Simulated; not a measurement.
**A series of single points on GeAs**

System: GeAs (2 atoms in the cell).
Method: Kohn-Sham DFT of a periodic cell, PBE, built-in PAW, no spin polarisation.

The 5 runs differ only in the geometry, by an even scaling of the cell at fixed fractional positions. The structure derives from a Materials Project entry.

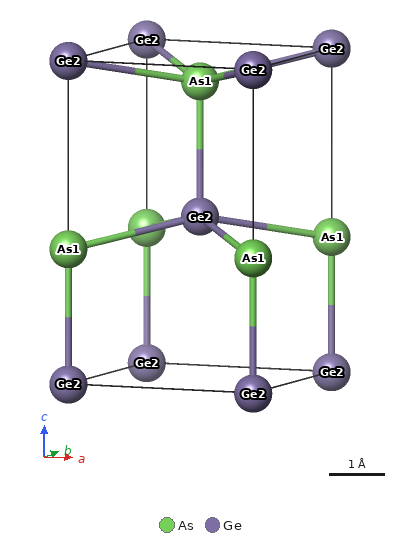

Figure 1. The structure of run 3 (ball-and-stick view of the cell 2 times as large as that of the calculation, set on its symmetry axes, seen slightly off an axis; atoms are numbered from 1 in the order of the input).

**Input of run 3**
```yaml
crystal:
  lattice:
    - [-1.8540671393, 1.8540671393, 3.0087072801]
    - [1.8540671393, -1.8540671393, 3.0087072801]
    - [1.8540671393, 1.8540671393, -3.0087072801]
  atoms:
    - { symbol: As, position: [0.415946, 0.415946, 0.0] }
    - { symbol: Ge, position: [0.998054, 0.998054, 0.0] }
hamiltonian:
  xc: pbe
  pseudopotentials: { kind: paw }
kpoints:
  mp_grid: { grid: [10, 10, 10] }
scf:
  occupations: { method: fermi_dirac, width: 0.05 }
output:
  forces: true
  stress: true
  eigenvalues: true
```

Command:
```bash
dft run input.yaml --threads 1 --pin off --max-ram 2560MiB --backend cpu --events-out ev --progress --plain --runs-dir out
```

Lattice vectors (Å) and fractional positions of run 3:
```
  -1.854067    1.854067    3.008707
   1.854067   -1.854067    3.008707
   1.854067    1.854067   -3.008707
As  0.415946  0.415946 -0.000000
Ge  0.998054  0.998054  0.000000
```

Run 2 differs from it as follows:
```diff
-    - [-1.8540671393, 1.8540671393, 3.0087072801]
-    - [1.8540671393, -1.8540671393, 3.0087072801]
-    - [1.8540671393, 1.8540671393, -3.0087072801]
+    - [-1.8413676508, 1.8413676508, 2.9880990492]
+    - [1.8413676508, -1.8413676508, 2.9880990492]
+    - [1.8413676508, 1.8413676508, -2.9880990492]
```

**Results, with one run withheld**

```tsv
run	volume per atom (Å³)	free energy per atom, from the lowest run given (meV)	pressure (GPa)
1	19.841	15.64	4.74
2	20.263	?	?
3	20.685	0.00	1.32
4	21.530	0.55	−1.42
5	21.952	5.85	−2.58
```

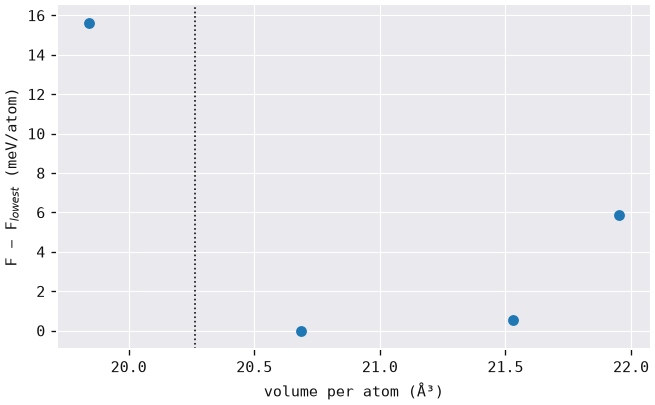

Figure 2. Free energy per atom of the runs given; the dotted line marks run 2.

What should run 2 give?

A quadratic polynomial in V^(−2/3) (the Birch–Murnaghan form), fitted to the 4 runs given, misses them by at most 0.03 meV per atom. With x = V^(−2/3) − 0.13148 Å⁻², it reads F = −1.4678 + 479.27 x + 5.9723e+05 x² (meV per atom). At run 2 it gives 5.61 meV per atom, and the run itself gives 5.56. The slope of the fit gives a pressure −dF/dV of 2.94 GPa there, and the run prints 2.94 GPa. The fit has its minimum at 21.072 Å³ per atom, where V d²F/dV² gives 69.4 GPa. Cell shape and fractional positions are held, so this is the stiffness under even scaling; the relaxed bulk modulus wasn't computed.

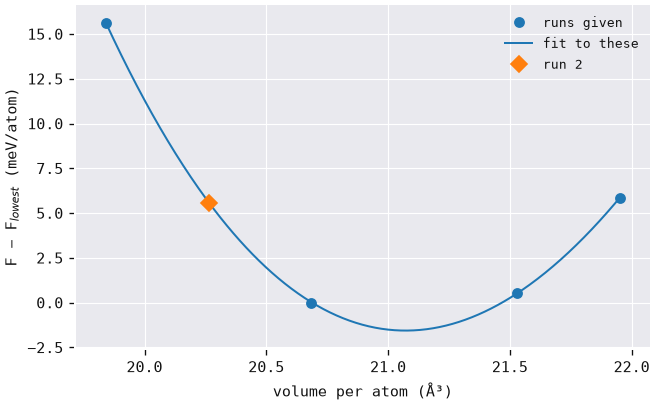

Figure 3. The fit and the withheld run.

**Output, shortened to warnings, some set-up lines, iterations and results (run 2)**
```
Basis set: ecut = 420 eV, 789 PW (Γ), exchange–correlation on 54×54×54 points (8 copies of the dense FFT grid, shifted against one another)
Symmetry: 8 space group operations
k-points: 102 of 1000 (time reversal used)
Initial density: superposition of atomic densities (neutral atoms: chi_scale 0, normalization atom), corrected by the library's trained network
[...]
SCF iter   1: F=—  HF=-9150.995545 eV  |F-HF|=—  |Δ(HF+E_count)|=         —  Δρ=1.02e-3  dr2=2.43e-4  ethr=1.77e-3  ⟨swp⟩=5.9  Hψ=9181  notcnv=0
SCF iter   2: F=—  HF=-9150.995275 eV  |F-HF|=—  |Δ(HF+E_count)|=   2.70e-4  Δρ=6.89e-4  dr2=1.41e-4  ethr=8.39e-7  ⟨swp⟩=2.4  Hψ=3929  notcnv=0
SCF iter   3: F=—  HF=-9150.995349 eV  |F-HF|=—  |Δ(HF+E_count)|=   7.39e-5  Δρ=3.03e-4  dr2=3.58e-5  ethr=4.86e-7  ⟨swp⟩=2.0  Hψ=2904  notcnv=0
SCF iter   4: F=—  HF=-9150.995367 eV  |F-HF|=—  |Δ(HF+E_count)|=   1.76e-5  Δρ=1.52e-4  dr2=4.38e-6  ethr=1.23e-7  ⟨swp⟩=2.0  Hψ=2397  notcnv=0
SCF iter   5: F=—  HF=-9150.995364 eV  |F-HF|=—  |Δ(HF+E_count)|=   2.58e-6  Δρ=5.96e-5  dr2=7.55e-7  ethr=1.51e-8  ⟨swp⟩=2.0  Hψ=3349  notcnv=0
SCF iter   6: F=—  HF=-9150.995364 eV  |F-HF|=—  |Δ(HF+E_count)|=   2.24e-8  Δρ=1.72e-5  dr2=1.19e-7  ethr=2.60e-9  ⟨swp⟩=2.0  Hψ=3414  notcnv=0
SCF iter   7: F=-9150.995364 eV  HF=-9150.995364 eV  |F-HF|=6.65e-9  |Δ(HF+E_count)|=   1.01e-7  Δρ=4.35e-6  dr2=6.81e-9  ethr=3.45e-10  ⟨swp⟩=5.1  Hψ=8096  notcnv=0
SCF 1 converged in 7 iterations: F = -9150.995364 eV  dr2 = 6.81e-9
SCF converged after 7 iterations
Free energy (F): -9150.995364 eV
Harris-Foulkes:  -9150.995364 eV  (|F-HF|=6.65e-9)
Internal energy: -9150.988536 eV  (E = F + TS)
E sigma→0 (E₀):  -9150.991950 eV
Entropy (-TS):   -0.006829 eV (-3.414 meV/atom)
Fermi energy:    10.615082 eV
--- Per-component energies (eV) ---
  E_band       = -349.706372
  E_kinetic    = 214.104708
  E_local      = -3877.668539  (includes V_loc(G=0)·N_el)
  E_nonlocal   = -253.752164
  E_hartree    = 1894.470838
  E_xc         = -155.058180
  E_vxc        = -144.185734  (∫ρ·V_xc dr)
  E_paw        = -3853.059595  (= ΣΔE_a)
  E_vpaw       = -77.147873  (= ΣTr[D̂ρ^β])
  E_aug_tail   = 0.000312  (compensation charges beyond the density's cutoff)
  E_ewald      = -3120.025915
  E_smearing   = -0.006829  (= −TS)
  E_closure    = -0.000000  (closes the sum)
  Σ components = -9150.995364   (vs F -9150.995364, Δ=0.00e0)
--- Forces (eV/Å), atoms counted from 1 ---
  atom   1  As     0.00000000     0.00000000     0.08233073
  atom   2  Ge    -0.00000000     0.00000000    -0.08232801
  max |Σ_I F_I| component: 2.72e-6 eV/Å
--- Stress (GPa, compression-positive) ---
        3.241498      -0.000000      -0.000000
       -0.000000       3.241498      -0.000000
       -0.000000      -0.000000       2.323678
  P = ⅓ Tr σ = 2.9356 GPa (29.356 kbar)
```

Run times: 5 timed runs behind this (PBE single point; inputs of 2 atoms) took 4.7 to 7 s of wall time each (median 5.7 s), on one thread of Intel Xeon at 2.3 GHz. The hosts were shared with other jobs. The program was a development build.
